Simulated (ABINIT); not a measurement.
# Positron calculation, with input and output: Ta₂N (part 2 of 2)

Continued. System: Ta₂N (3 atoms in the cell). Method: Kohn-Sham DFT of a periodic cell, LDA, JTH PAW LDA v2.0, no spin polarisation (ABINIT 10.8.3); cutoff 598.65 eV, 7×7×4 k-mesh, fermi-dirac of 0.05 eV. The structure derives from a Materials Project entry. Some settings of this run were made unusual or wrong on purpose. The geometry was changed: volume scaled by 0.92.

Geometry of the input (Å; fractional positions):
```
3.0275  0.0000  0.0000
-1.5138  2.6219  0.0000
0.0000  0.0000  4.7364
Ta 0.3333  0.6667  0.2547
Ta 0.6667  0.3333  0.7453
N  0.0000  0.0000  0.0000
```

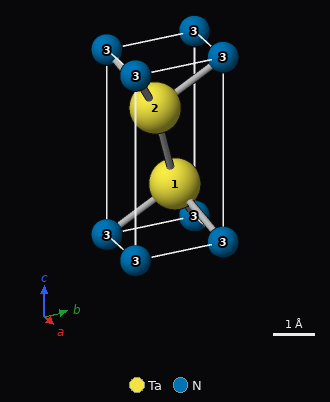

**Figure 1.** The structure (ball-and-stick view of the cell of the calculation, seen slightly off an axis; atoms are numbered from 1 in the order of the input).

What the program printed, continued:
```
 ------------------------------------------------
 Atom  Sphere_radius  Integrated_density
    1        2.41973         10.82742389
    2        2.41973         10.82742389
    3        1.20497          2.59636003

================================================================================

 ----iterations are completed or convergence reached----

 Mean square residual over all n,k,spin=   49.457E-08; max=  14.252E-05
 reduced coordinates (array xred) for    3 atoms
       0.333333333333      0.666666666667      0.254711000000
       0.666666666667      0.333333333333      0.745289000000
       0.000000000000      0.000000000000      0.000000000000
 rms dE/dt=  3.7703E-04; max dE/dt=  7.9981E-04; dE/dt below (all hartree)
    1       0.000000000000     -0.000000000000      0.000799809429
    2       0.000000000000      0.000000000000     -0.000799809429
    3       0.000000000000      0.000000000000      0.000000000000

 cartesian coordinates (angstrom) at end:
    1     -0.00000000003333     1.74794775360000     1.20640119423523
    2      1.51376715913333     0.87397387680000     3.52995174786477
    3      0.00000000000000     0.00000000000000     0.00000000000000

 cartesian forces (hartree/bohr) at end:
    1     -0.00000000000000     0.00000000000000    -0.00008936008945
    2     -0.00000000000000    -0.00000000000000     0.00008936008945
    3      0.00000000000000     0.00000000000000    -0.00000000000000
 frms,max,avg= 4.2124750E-05 8.9360089E-05   0.000E+00  0.000E+00  0.000E+00 h/b

 cartesian forces (eV/Angstrom) at end:
    1     -0.00000000000000     0.00000000000000    -0.00459508055270
    2     -0.00000000000000    -0.00000000000000     0.00459508055270
    3      0.00000000000000     0.00000000000000    -0.00000000000000
 frms,max,avg= 2.1661417E-03 4.5950806E-03   0.000E+00  0.000E+00  0.000E+00 e/A
 length scales=  1.000000000000  1.000000000000  1.000000000000 bohr
              =  0.529177210544  0.529177210544  0.529177210544 angstroms
 Fermi (or HOMO) energy (hartree) =   0.15520   Average Vxc (hartree)=  -0.49358
 Eigenvalues (hartree) for nkpt=  28  k points:
 kpt#   1, nband= 20, wtk=  0.00510, kpt=  0.0000  0.0000  0.0000 (reduced coord)
  -2.36043   -2.35628   -1.15749   -1.12060   -1.12060   -1.11461   -1.11461   -1.11018
  -0.49464   -0.17427   -0.08475   -0.08475   -0.02168    0.12547    0.14304    0.14304
   0.16340    0.16340    0.16516    0.20016
      occupation numbers for kpt#   1
   2.00000    2.00000    2.00000    2.00000    2.00000    2.00000    2.00000    2.00000
   2.00000    2.00000    2.00000    2.00000    2.00000    2.00000    1.99733    1.99733
   0.02285    0.02284    0.00883    0.00000
 prteigrs : prtvol=0 or 1, do not print more k-points.

--- !EnergyTerms
iteration_state     : {dtset: 1, }
comment             : Components of total free energy in Hartree
kinetic             :  1.81985132497444E+01
hartree             :  1.64462176390758E+01
xc                  : -1.90370505881617E+01
Ewald energy        : -1.11529937986407E+02
psp_core            :  1.88615959344555E+01
local_psp           : -2.04025478308990E+01
PAW spherical_terms : -3.11720309239693E+01
internal            : -1.28635240506161E+02
'-kT*entropy'       : -2.63598924623897E-04
total_energy        : -1.28635504105086E+02
total_energy_eV     : -3.50035038714997E+03
...

--- !EnergyTermsDC
iteration_state     : {dtset: 1, }
comment             : '"Double-counting" decomposition of free energy'
band_energy         : -2.42096611706824E+01
Ewald energy        : -1.11529937986407E+02
psp_core            :  1.88615959344555E+01
xc_dc               : -2.39837463189351E+01
PAW spherical_terms :  1.22265089879426E+01
internal            : -1.28635240553627E+02
'-kT*entropy'       : -2.63598924623897E-04
total_energy_dc     : -1.28635504152551E+02
total_energy_dc_eV  : -3.50035038844156E+03
...

--- !EnergyTermsWithPAWCore
iteration_state     : {dtset: 1, }
comment             : 'Components of total free energy, including PAW core contributions'
Total energy        : -3.12459769319102E+04
Total energy DC     : -3.12459769319576E+04
Total energy (eV)   : -8.50246346927220E+05
Total energy DC (eV): -8.50246346928512E+05
...

 Cartesian components of stress tensor (hartree/bohr^3)
  sigma(1 1)= -3.29376541E-04  sigma(3 2)=  0.00000000E+00
  sigma(2 2)= -3.29376536E-04  sigma(3 1)=  0.00000000E+00
  sigma(3 3)= -2.53097909E-04  sigma(2 1)=  1.41139816E-12

-Cartesian components of stress tensor (GPa)         [Pressure=  8.9425E+00 GPa]
- sigma(1 1)= -9.69059239E+00  sigma(3 2)=  0.00000000E+00
- sigma(2 2)= -9.69059226E+00  sigma(3 1)=  0.00000000E+00
- sigma(3 3)= -7.44639756E+00  sigma(2 1)=  4.15247675E-08

================================================================================
== DATASET  2 ==================================================================

--- !DatasetInfo
iteration_state: {dtset: 2, }
dimensions: {natom: 3, nkpt: 1, mband: 8, nsppol: 1, nspinor: 1, nspden: 1, mpw: 622, }
cutoff_energies: {ecut:  22.0, pawecutdg:  44.0, }
electrons: {nelect:   1.00000000E+00, charge:   0.00000000E+00, occopt:   1.00000000E+00, tsmear:   1.00000000E-02, }
meta: {optdriver: 0, ionmov: 0, optcell: 0, iscf: 17, paral_kgb: 0, }
...

 mkfilename : getden/=0, take file _DEN from output of DATASET   1.

 Exchange-correlation functional for the present dataset will be:
  LDA: Perdew-Wang 92 LSD fit to Ceperley-Alder data - ixc=7
  J.P.Perdew and Y.Wang, PRB 45, 13244 (1992)

 Real(R)+Recip(G) space primitive vectors, cartesian coordinates (Bohr,Bohr^-1):
 R(1)=  5.7212107  0.0000000  0.0000000  G(1)=  0.1747882  0.1009140  0.0000000
 R(2)= -2.8606053  4.9547138  0.0000000  G(2)=  0.0000000  0.2018280  0.0000000
 R(3)=  0.0000000  0.0000000  8.9504099  G(3)=  0.0000000  0.0000000  0.1117267
 Unit cell volume ucvol=  2.5371693E+02 bohr^3
 Angles (23,13,12)=  9.00000000E+01  9.00000000E+01  1.20000000E+02 degrees

 Coarse grid specifications (used for wave-functions):

 getcut: wavevector=  0.0000  0.0000  0.0000  ngfft=  27  27  40
         ecut(hartree)=     22.000   => boxcut(ratio)=   2.11661

 Fine grid specifications (used for densities):

 getcut: wavevector=  0.0000  0.0000  0.0000  ngfft=  36  36  54
         ecut(hartree)=     44.000   => boxcut(ratio)=   2.02050

--- Pseudopotential description ------------------------------------------------
- pspini: atom type   1  psp file is ./Ta.LDA_PW-JTH.xml
 Pseudopotential format is: paw10
 basis_size (lnmax)=  6 (lmn_size= 18), orbitals=   0   0   1   1   2   2
 Spheres core radius: rc_sph= 2.41973345
 Shapefunction is SIN type: shapef(r)=[sin(pi*r/rshp)/(pi*r/rshp)]**2
 Radius for shape functions =  2.11065461
 Compensation charge density is not taken into account in XC energy/potential

- pspini: atom type   2  psp file is ./N.LDA_PW-JTH.xml
 Pseudopotential format is: paw10
 basis_size (lnmax)=  4 (lmn_size=  8), orbitals=   0   0   1   1
 Spheres core radius: rc_sph= 1.20497474
 Shapefunction is SIN type: shapef(r)=[sin(pi*r/rshp)/(pi*r/rshp)]**2
 Radius for shape functions =  1.00243812
 Compensation charge density is not taken into account in XC energy/potential

--------------------------------------------------------------------------------

================================================================================

--- !BeginCycle
iteration_state: {dtset: 2, }
solver: {iscf: 17, nstep: 75, nline: 10, wfoptalg: 10, }
tolerances: {toldfe: 1.00E-07, }
...

     iter   Etot(hartree)      deltaE(h)  residm     nres2
 ETOT  1  -128.21087459826    -1.282E+02 1.007E+03 1.633E+00
 ETOT  2  -128.83171073512    -6.208E-01 6.514E+00 9.701E-01
 ETOT  3  -128.83420652660    -2.496E-03 1.776E+00 5.775E-01
 ETOT  4  -128.83419646164     1.006E-05 3.133E-01 4.866E-02
 ETOT  5  -128.83420704237    -1.058E-05 8.055E-02 2.424E-02
 ETOT  6  -128.83420879851    -1.756E-06 4.163E-02 1.194E-03
 ETOT  7  -128.83420923924    -4.407E-07 6.342E-02 1.271E-05
 ETOT  8  -128.83420917866     6.058E-08 1.987E-02 9.927E-08
 ETOT  9  -128.83420920608    -2.741E-08 1.074E-02 3.316E-09

 At SCF step    9, etot is converged :
  for the second time, diff in etot=  2.741E-08 < toldfe=  1.000E-07

--- !ResultsGS
iteration_state: {dtset: 2, }
comment   : Summary of ground state results
lattice_vectors:
- [  5.7212107,   0.0000000,   0.0000000, ]
- [ -2.8606053,   4.9547138,   0.0000000, ]
- [  0.0000000,   0.0000000,   8.9504099, ]
lattice_lengths: [   5.72121,    5.72121,    8.95041, ]
lattice_angles: [ 90.000,  90.000, 120.000, ] # degrees, (23, 13, 12)
lattice_volume:   2.5371693E+02
convergence: {deltae: -2.741E-08, res2:  3.316E-09, residm:  1.074E-02, diffor:  0.000E+00, }
etotal    :  -1.28834209E+02
entropy   :   0.00000000E+00
fermie    :  -1.98716396E-01
cartesian_stress_tensor: null
pressure_GPa: null
xred      :
- [  3.3333E-01,   6.6667E-01,   2.5471E-01, Ta]
- [  6.6667E-01,   3.3333E-01,   7.4529E-01, Ta]
- [  0.0000E+00,   0.0000E+00,   0.0000E+00,  N]
cartesian_forces: null
force_length_stats: {min: null, max: null, mean: null, }
...

 Integrated electronic density in atomic spheres:
 ------------------------------------------------
 Atom  Sphere_radius  Integrated_density
    1        2.41973          0.13200450
    2        2.41973          0.13200450
    3        1.20497          0.00253054

--------------------------------------------------------------------------------
 Results for electron-positron annihilation:

 # Zero-positron density limit of Arponen and Pajanne fitted by Sterne & Kaiser
   + GGA corrections
   Ref.: P.A. Sterne and J.H. Kaiser, Phys. Rev. B 43, 13892 (1991)
         B. Barbiellini, M.J. Puska, T. Torsti and R.M. Nieminen, Phys. Rev. B 51, 7341 (1995)
 # Enhancement factor of Sterne & Kaiser
   Ref.: P.A. Sterne and J.H. Kaiser, Phys. Rev. B 43, 13892 (1991)

 Positron lifetime                         (ps)   =  1.16638018E+02
 Positron lifetime with IPM for core elec. (ps)   =  1.18846933E+02
 Annihilation rate                         (ns-1) =  8.57353386E+00
 Annihilation rate with IPM for core elec. (ns-1) =  8.41418430E+00

 Annihilation rate core/valence decomposition:
   Core    contribution to ann.rate          (ns-1) =  4.61304951E-01
   Valence contribution to ann.rate          (ns-1) =  8.11222891E+00
   Core    contribution to ann.rate with IPM (ns-1) =  2.68713147E-01
   Valence contribution to ann.rate with IPM (ns-1) =  8.14547115E+00

 Annihilation rate PAW decomposition:
   Plane-wave contribution to ann.rate          (ns-1) =  8.87555809E+00
   Plane-wave valence contribution to ann.rate  (ns-1) =  7.89123343E+00
   On-site core contribution to ann.rate        (ns-1) = -5.23019719E-01
   On-site valence contribution to ann.rate     (ns-1) =  2.20995485E-01
   Plane-wave contribution to ann.rate with IPM (ns-1) =  8.59524026E+00
   Plane-wave core contrb. to ann.rate with IPM (ns-1) =  5.48209888E-01

      (*) IPM=Independent particle Model

================================================================================

 ----iterations are completed or convergence reached----

 Mean square residual over all n,k,spin=   13.905E-04; max=  10.742E-03
 reduced coordinates (array xred) for    3 atoms
       0.333333333333      0.666666666667      0.254711000000
       0.666666666667      0.333333333333      0.745289000000
       0.000000000000      0.000000000000      0.000000000000
 rms dE/dt=  0.0000E+00; max dE/dt=  0.0000E+00; dE/dt below (all hartree)
    1       0.000000000000      0.000000000000      0.000000000000
    2       0.000000000000      0.000000000000      0.000000000000
    3       0.000000000000      0.000000000000      0.000000000000

 cartesian coordinates (angstrom) at end:
    1     -0.00000000003333     1.74794775360000     1.20640119423523
    2      1.51376715913333     0.87397387680000     3.52995174786477
    3      0.00000000000000     0.00000000000000     0.00000000000000
 length scales=  1.000000000000  1.000000000000  1.000000000000 bohr
              =  0.529177210544  0.529177210544  0.529177210544 angstroms
 Fermi (or HOMO) energy (hartree) =  -0.19872   Average Vxc (hartree)=  -0.35733
 Eigenvalues (hartree) for nkpt=   1  k points:
 kpt#   1, nband=  8, wtk=  1.00000, kpt=  0.0000  0.0000  0.0000 (reduced coord)
  -0.19872    0.05470    0.08820    0.49411    0.54560    0.54560    0.60910    0.63707

--- !EnergyTerms
iteration_state     : {dtset: 2, }
comment             : Components of total free energy in Hartree
kinetic             :  1.16563248049249E-01
local_psp           : -7.92671131744364E-01
PAW spherical_terms :  5.98555604510054E-02
positronic          : -6.16252323244098E-01
electronic          : -1.28635504152551E+02
electron_positron_interaction:  4.17534445917213E-01
total_energy        : -1.28834222029878E+02
total_energy_eV     : -3.50575777735549E+03
...

--- !EnergyTermsDC
iteration_state     : {dtset: 2, }
comment             : '"Double-counting" decomposition of free energy'
band_energy         : -1.98716395858969E-01
PAW spherical_terms :  0.00000000000000E+00
electron_positron_dc: -4.17523103582483E-01
positronic          : -6.16239499441449E-01
electronic          : -1.28635504152551E+02
electron_positron_interaction:  4.17534445917213E-01
total_energy_dc     : -1.28834209206075E+02
total_energy_dc_eV  : -3.50575742840204E+03
...

== END DATASET(S) ==============================================================
================================================================================

 -outvars: echo values of variables after computation  --------
            acell      1.0000000000E+00  1.0000000000E+00  1.0000000000E+00 Bohr
           etotal1    -1.2863550415E+02
           etotal2    -1.2883420921E+02
            fcart1    -2.5100936289E-28  5.7968129294E-28 -8.9360089454E-05
                      -6.2752340722E-29 -6.1591137376E-28  8.9360089454E-05
                       3.1376170361E-28  3.6230080815E-29 -0.0000000000E+00
            fcart2     9.9999999999E+99  9.9999999999E+99  9.9999999999E+99
                       9.9999999999E+99  9.9999999999E+99  9.9999999999E+99
                       9.9999999999E+99  9.9999999999E+99  9.9999999999E+99
            rprim      5.7212106984E+00  0.0000000000E+00  0.0000000000E+00
                      -2.8606053493E+00  4.9547138050E+00  0.0000000000E+00
                       0.0000000000E+00  0.0000000000E+00  8.9504098962E+00
           strten1    -3.2937654056E-04 -3.2937653621E-04 -2.5309790877E-04
                       0.0000000000E+00  0.0000000000E+00  1.4113981609E-12
           strten2     9.9999999999E+99  9.9999999999E+99  9.9999999999E+99
                       9.9999999999E+99  9.9999999999E+99  9.9999999999E+99
           xangst     -3.3333288716E-11  1.7479477536E+00  1.2064011942E+00
                       1.5137671591E+00  8.7397387680E-01  3.5299517479E+00
                       0.0000000000E+00  0.0000000000E+00  0.0000000000E+00
             xred      3.3333333333E-01  6.6666666667E-01  2.5471100000E-01
                       6.6666666667E-01  3.3333333333E-01  7.4528900000E-01
                       0.0000000000E+00  0.0000000000E+00  0.0000000000E+00
 Calculation completed.
```

Launch command: `abinit run.abi > log 2>&1`.
